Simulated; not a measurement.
Consider FeO.

```
Fe O
1.0
     4.31080    0.00000    0.00000
     0.00000    4.31080    0.00000
     0.00000    0.00000    4.31080
Fe O
4 4
Direct
  0.00000 0.00000 0.00000
  0.50000 0.50000 0.00000
  0.50000 0.00000 0.50000
  0.00000 0.50000 0.50000
  0.50000 0.00000 0.00000
  0.00000 0.50000 0.00000
  0.00000 0.00000 0.50000
  0.50000 0.50000 0.50000
```

Space group Fm-3m; spin-polarised.

Level of theory: Kohn-Sham DFT of a periodic cell, PBE, built-in PAW.

Q: What can the converged valence pseudo-density, electron localisation function and spin density tell about the bonding?

A: Fe–O (2.16 Å): ρ is about 0.4 e/Å³ halfway; the ELF peaks at about 0.80 in the valence shell of O, 0.6 Å from its nucleus, and is about 0.15 at the midpoint (no localised pair shows between them).
The largest spin moments sit on Fe: +3.4 μB (×4) in one cell of 8 atoms, with smaller moments on other sites: O (up to +0.32 μB): parallel main moments, as they must be, since the calculation's own cell holds one magnetic site. The cell of the calculation (2 atoms) carries 4.0 μB of net spin moment.

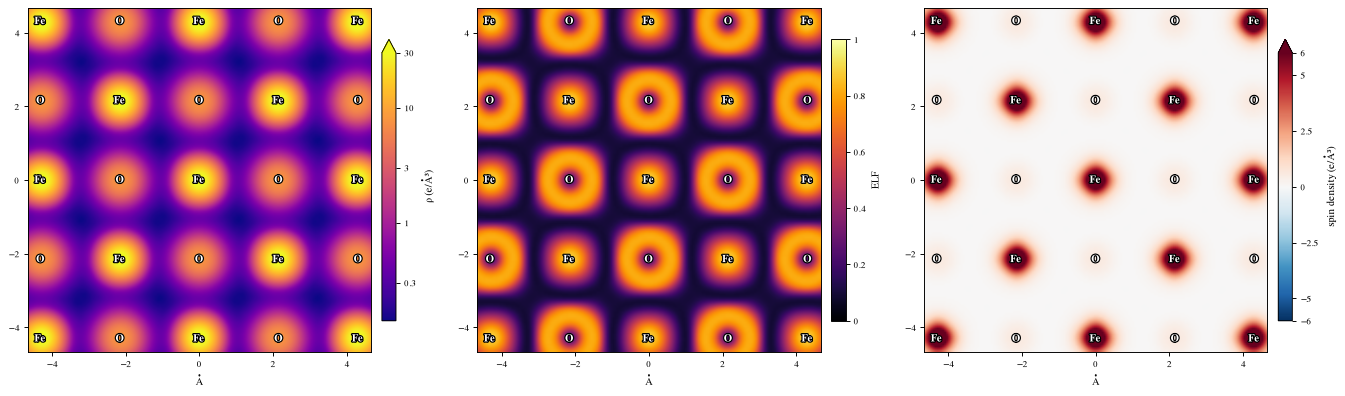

Computed valence pseudo-density, electron localisation function and spin density on the (010) plane of the conventional cell, in this order. 

Core electrons are frozen (PAW), and the valence fields are smoothed inside the atomic spheres.

The PBE single point behind this (2 atoms in its input) needed 2.1 s of wall time on 2 threads of Arm Neoverse V2, with a peak memory of 0.3 GiB. The command was `dft run input.yaml --threads 2 --pin off --max-ram 5632MiB --backend cpu --events-out ev --progress --plain --runs-dir out`. The host was shared, and the program was a development build.
